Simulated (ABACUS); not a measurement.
## TiTe$_{2}$: tune calculation (part 2 of 2)

TiTe$_{2}$ (P-3m1, 3 atoms in the cell); Kohn-Sham DFT of a periodic cell, LDA, PseudoDojo NC SR 0.4.1 LDA standard, no spin polarisation (ABACUS 3.10.1); cutoff 1142.88 eV, 6×6×3 k-mesh, methfessel-paxton of 0.1 eV. The structure derives from an entry of the Crystallography Open Database. It belongs to a series of runs on one base structure; here: init_wfc: atomic.

**What the program printed, continued**
```
----------------------------------------------------------
     Energy           Rydberg                 eV
----------------------------------------------------------
 E_KohnSham     -537.3337625654      -7310.8008986686
 E_Harris       -537.2479409644      -7309.6332358837
 E_Fermi        0.7478521685         10.1750507531
----------------------------------------------------------

 PW ALGORITHM --------------- ION=   1  ELEC=   5--------------------------------

 Density error is 3.03465174473e-05
                          Error Threshold = 1.48907313918e-06
----------------------------------------------------------
     Energy           Rydberg                 eV
----------------------------------------------------------
 E_KohnSham     -537.3338751948      -7310.8024310701
 E_Harris       -537.2998686944      -7310.3397488953
 E_Fermi        0.7487424319         10.1871634082
----------------------------------------------------------

 PW ALGORITHM --------------- ION=   1  ELEC=   6--------------------------------

 Density error is 4.96569711541e-07
                          Error Threshold = 6.89693578348e-08
----------------------------------------------------------
     Energy           Rydberg                 eV
----------------------------------------------------------
 E_KohnSham     -537.3338795806      -7310.8024907425
 E_Harris       -537.3387533062      -7310.8688011811
 E_Fermi        0.7491123223         10.1921960258
----------------------------------------------------------

 PW ALGORITHM --------------- ION=   1  ELEC=   7--------------------------------

 Density error is 3.50445447383e-08
                          Error Threshold = 1.12856752623e-09
----------------------------------------------------------
     Energy           Rydberg                 eV
----------------------------------------------------------
 E_KohnSham     -537.3338797476      -7310.8024930143
 E_Harris       -537.3343905486      -7310.8094428182
 E_Fermi        0.7490849972         10.1918242481
----------------------------------------------------------

 PW ALGORITHM --------------- ION=   1  ELEC=   8--------------------------------

 Density error is 6.71589135623e-09
                          Error Threshold = 7.9646692587e-11
----------------------------------------------------------
     Energy           Rydberg                 eV
----------------------------------------------------------
 E_KohnSham     -537.3338797456      -7310.8024929871
 E_KS(sigma->0) -537.3339438944      -7310.8033657763
 E_Harris       -537.3343382329      -7310.8087310263
 E_band         -49.0348150815       -667.1528854852
 E_one_elec     -239.6082348665      -3260.0372819062
 E_Hartree      135.0271702893       1837.1389007512
 E_xc           -114.2876672893      -1554.9634862624
 E_Ewald        -318.4653403256      -4332.9432439372
 E_entropy(-TS) 0.0001924464         0.0026183676
 E_descf        0.0000000000         0.0000000000
 E_exx          0.0000000000         0.0000000000
 E_Fermi        0.7490816833         10.1917791597
----------------------------------------------------------

 charge density convergence is achieved
 final etot is -7310.802493 eV
 EFERMI = 10.19177916 eV

 STATE ENERGY(eV) AND OCCUPATIONS    NSPIN == 1
 1/5 kpoint (Cartesian) = 0.0000 0.0000 0.0000 (7067 pws)
       1       -46.6618      0.0185185
       2       -26.2237      0.0185185
       3       -26.2237      0.0185185
       4       -26.2204      0.0185185
       5       -26.2204      0.0185185
       6       -26.2052      0.0185185
       7       -26.2052      0.0185185
       8       -26.2039      0.0185185
       9       -26.2039      0.0185185
      10       -26.2038      0.0185185
      11       -26.2017      0.0185185
      12       -23.2154      0.0185185
      13       -23.2154      0.0185185
      14       -23.2085      0.0185185
      15       -2.26658      0.0185185
      16      -0.781588      0.0185185
      17        4.97175      0.0185185
      18        8.53882      0.0185185
      19        8.53882      0.0185185
      20        10.5160   -4.19990e-07
      21        10.5923   -2.12011e-09
      22        10.5923   -2.12011e-09
      23        10.7616   -2.28042e-16
      24        11.2546   -4.82418e-51
      25        11.2546   -4.82418e-51
      26        13.2599   -2.21812e-88
      27        13.2599   -2.21812e-88

 2/5 kpoint (Cartesian) = -0.044127 0.025477 0.0000 (7052 pws)
       1       -46.6611       0.111111
       2       -26.2244       0.111111
       3       -26.2238       0.111111
       4       -26.2208       0.111111
       5       -26.2182       0.111111
       6       -26.2060       0.111111
       7       -26.2046       0.111111
       8       -26.2041       0.111111
       9       -26.2027       0.111111
      10       -26.2023       0.111111
      11       -26.2005       0.111111
      12       -23.2279       0.111111
      13       -23.2178       0.111111
      14       -23.2036       0.111111
      15       -1.96803       0.111111
      16      -0.635428       0.111111
      17        5.34481       0.111111
      18        7.85218       0.111111
      19        8.57419       0.111111
      20        8.95848       0.111111
      21        9.92894       0.111182
      22        10.3057    -0.00379979
      23        10.4677   -3.73349e-05
      24        11.2232   -2.01787e-47
      25        11.4718   -2.81481e-72
      26        12.9465   -1.19491e-87
      27        13.2522   -1.32749e-87

 3/5 kpoint (Cartesian) = -0.088253 0.050953 0.0000 (7036 pws)
       1       -46.6597       0.111111
       2       -26.2265       0.111111
       3       -26.2243       0.111111
       4       -26.2207       0.111111
       5       -26.2146       0.111111
       6       -26.2074       0.111111
       7       -26.2053       0.111111
       8       -26.2022       0.111111
       9       -26.2004       0.111111
      10       -26.1996       0.111111
      11       -26.1976       0.111111
      12       -23.2527       0.111111
      13       -23.2225       0.111111
      14       -23.1939       0.111111
      15       -1.19857       0.111111
      16      -0.345659       0.111111
      17        6.23900       0.111111
      18        6.38647       0.111111
      19        7.10711       0.111111
      20        8.55047       0.111111
      21        8.90658       0.111111
      22        9.27053       0.111111
      23        10.2902    -0.00259682
      24        11.3658   -5.13070e-61
      25        11.5118   -8.68727e-77
      26        13.0899   -1.25711e-87
      27        13.4613   -1.41822e-87

 4/5 kpoint (Cartesian) = 0.13238 0.22929 0.0000 (7032 pws)
       1       -46.6590      0.0555556
       2       -26.2275      0.0555556
       3       -26.2247      0.0555556
       4       -26.2205      0.0555556
       5       -26.2131      0.0555556
       6       -26.2079      0.0555556
       7       -26.2061      0.0555556
       8       -26.2007      0.0555556
       9       -26.1990      0.0555556
      10       -26.1985      0.0555556
      11       -26.1960      0.0555556
      12       -23.2651      0.0555556
      13       -23.2249      0.0555556
      14       -23.1890      0.0555556
      15      -0.532439      0.0555556
      16      -0.349169      0.0555556
      17        5.26673      0.0555556
      18        6.53441      0.0555556
      19        7.49405      0.0555556
      20        7.79989      0.0555556
      21        8.46764      0.0555556
      22        9.07375      0.0555556
      23        10.2063      0.0210365
      24        11.3359   -2.56187e-58
      25        11.6413   -3.14368e-88
      26        12.6211   -5.26881e-88
      27        13.5641   -7.31407e-88

 5/5 kpoint (Cartesian) = -0.044127 0.076430 0.0000 (7035 pws)
       1       -46.6600       0.111111
       2       -26.2265       0.111111
       3       -26.2227       0.111111
       4       -26.2196       0.111111
       5       -26.2172       0.111111
       6       -26.2058       0.111111
       7       -26.2054       0.111111
       8       -26.2031       0.111111
       9       -26.2021       0.111111
      10       -26.2000       0.111111
      11       -26.1984       0.111111
      12       -23.2439       0.111111
      13       -23.2240       0.111111
      14       -23.1963       0.111111
      15       -1.42999       0.111111
      16      -0.408303       0.111111
      17        6.03695       0.111111
      18        7.10515       0.111111
      19        7.42010       0.111111
      20        8.28425       0.111111
      21        8.71887       0.111111
      22        9.53743       0.111111
      23        10.5981   -8.10838e-09
      24        11.4633   -2.43236e-71
      25        11.6446   -6.30174e-88
      26        12.4260   -9.69146e-88
      27        13.5087   -1.43879e-87

------------------------------------------------------------------------------------------
 TOTAL-FORCE (eV/Angstrom)
------------------------------------------------------------------------------------------
                       Te1         0.0000000000         0.0000000000         0.3837026428
                       Te2         0.0000000000         0.0000000000        -0.3837026428
                       Ti1         0.0000000000         0.0000000000         0.0000000000
------------------------------------------------------------------------------------------

----------------------------------------------------------------
 TOTAL-STRESS (KBAR)
----------------------------------------------------------------
       -40.3456105727         0.0000000000        -0.0000000000
         0.0000000000       -40.3456105726         0.0000000000
         0.0000000000         0.0000000000       -45.7357968348
----------------------------------------------------------------
 TOTAL-PRESSURE: -42.142339 KBAR

 --------------------------------------------
 !FINAL_ETOT_IS -7310.8024929871135100 eV
 --------------------------------------------
```

**Standard output**
```
ABACUS v3.10.1

               Atomic-orbital Based Ab-initio Computation at UStc

 dft_functional readin is: pz
 dft_functional in pseudopot file is: SLAPWNOGXNOGC
 Please make sure this is what you need
 dft_functional readin is: pz
 dft_functional in pseudopot file is: SLAPWNOGXNOGC
 Please make sure this is what you need

%%%%%%%%%%%%%%%%%%%%%%%%%%%%%%%%%%%%%%%%%%%%%%%%%%%%%%%%%%%%%%%%%%%%%%%%%%%%%%%%%%%%%%%%%%%%%%%%%%%%%%%%%
 Warning: the number of valence electrons in pseudopotential > 6 for Te: [Kr] 4d10 5s2 5p4
 Warning: the number of valence electrons in pseudopotential > 4 for Ti: [Ar] 3d2 4s2
 Pseudopotentials with additional electrons can yield (more) accurate outcomes, but may be less efficient.
 If you're confident that your chosen pseudopotential is appropriate, you can safely ignore this warning.
%%%%%%%%%%%%%%%%%%%%%%%%%%%%%%%%%%%%%%%%%%%%%%%%%%%%%%%%%%%%%%%%%%%%%%%%%%%%%%%%%%%%%%%%%%%%%%%%%%%%%%%%%

 UNIFORM GRID DIM        : 45 * 45 * 72
 UNIFORM GRID DIM(BIG)   : 45 * 45 * 72
 ---------------------------------------------------------
 Self-consistent calculations for electrons
 ---------------------------------------------------------
 SPIN    KPOINTS         PROCESSORS  THREADS
 1       17              4           4
 ---------------------------------------------------------
 Use plane wave basis
 ---------------------------------------------------------
 ELEMENT NATOM       XC
 Te      2
 Ti      1
 ---------------------------------------------------------
 Initial plane wave basis and FFT box
 ---------------------------------------------------------
 -------------------------------------------
 SELF-CONSISTENT :
 -------------------------------------------
 START CHARGE      : atomic
 ITER       ETOT/eV          EDIFF/eV         DRHO
 DA1     -7.31062956e+03   0.00000000e+00   6.1544e-02
 DA2     -7.31048230e+03   1.47260351e-01   8.2077e-02
 DA3     -7.31064165e+03  -1.59350280e-01   1.2617e-01
 DA4     -7.31080090e+03  -1.59245483e-01   6.5519e-04
 DA5     -7.31080243e+03  -1.53240155e-03   3.0347e-05
 DA6     -7.31080249e+03  -5.96723563e-05   4.9657e-07
 DA7     -7.31080249e+03  -2.27178570e-06   3.5045e-08
 DA8     -7.31080249e+03   2.71384092e-08   6.7159e-09
----------------------------------------------------------------
 TOTAL-STRESS (KBAR)
----------------------------------------------------------------
       -40.3456105727         0.0000000000        -0.0000000000
         0.0000000000       -40.3456105726         0.0000000000
         0.0000000000         0.0000000000       -45.7357968348
----------------------------------------------------------------
 TOTAL-PRESSURE: -42.142339 KBAR
```

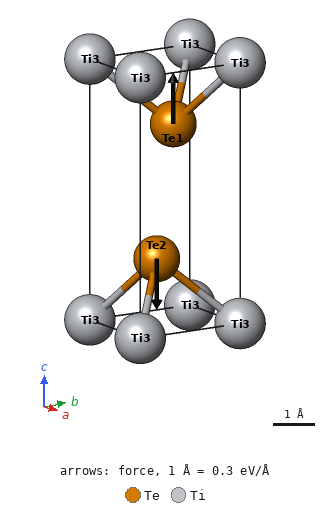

Forces on the atoms as black arrows (ball-and-stick view of the cell of the calculation, seen slightly off an axis; atoms are numbered from 1 in the order of the input). The largest act on Te1, Te2 (0.38 eV/Å). The geometry is not a stationary point of this energy.

This output came from the following input.

**Input file**
```
INPUT_PARAMETERS
suffix              TiTe2
calculation         scf
basis_type          pw
pseudo_dir          ./
symmetry            1
dft_functional      pz
ecutwfc             84
pseudo_rcut         7
nspin               1
nbands              27
ks_solver           dav
smearing_method     mp
smearing_sigma      0.00734986
scf_thr             1e-08
scf_nmax            60
mixing_type         broyden
mixing_beta         0.7
cal_force           1
cal_stress          1
init_wfc            atomic
kpar                4
```

**File STRU**
```
ATOMIC_SPECIES
Te 127.6000 Te.upf
Ti 47.8670 Ti.upf

LATTICE_CONSTANT
1.8897261246

LATTICE_VECTORS
3.7770000000 0.0000000000 0.0000000000
-1.8885000000 3.2709779501 0.0000000000
0.0000000000 0.0000000000 6.4980000000

ATOMIC_POSITIONS
Direct

Te
0.0
2
0.3333333333 0.6666666667 0.7372000000 1 1 1
0.6666666667 0.3333333333 0.2628000000 1 1 1

Ti
0.0
1
0.0000000000 0.0000000000 0.0000000000 1 1 1
```

**File KPT**
```
K_POINTS
0
Gamma
6 6 3 0 0 0
```

Launch command:
```bash
OMP_NUM_THREADS=1 mpirun -np 4 abacus > log
```

**Results in brief**

| quantity | value |
| --- | --- |
| outcome | converged |
| space group (tolerance 0.01 Å) | P-3m1 (164) |
| electrons treated | 44 |
| free energy | −7310.8025 eV |
| Fermi energy | 10.192 eV |
| gap on the k-point mesh | none (metallic) |
| pressure | −4.21 GPa |
| largest force (length of the vector) | 0.384 eV/Å |
| hardware | 4 threads of Intel Xeon (Granite Rapids), 32 GiB of memory available, shared host |
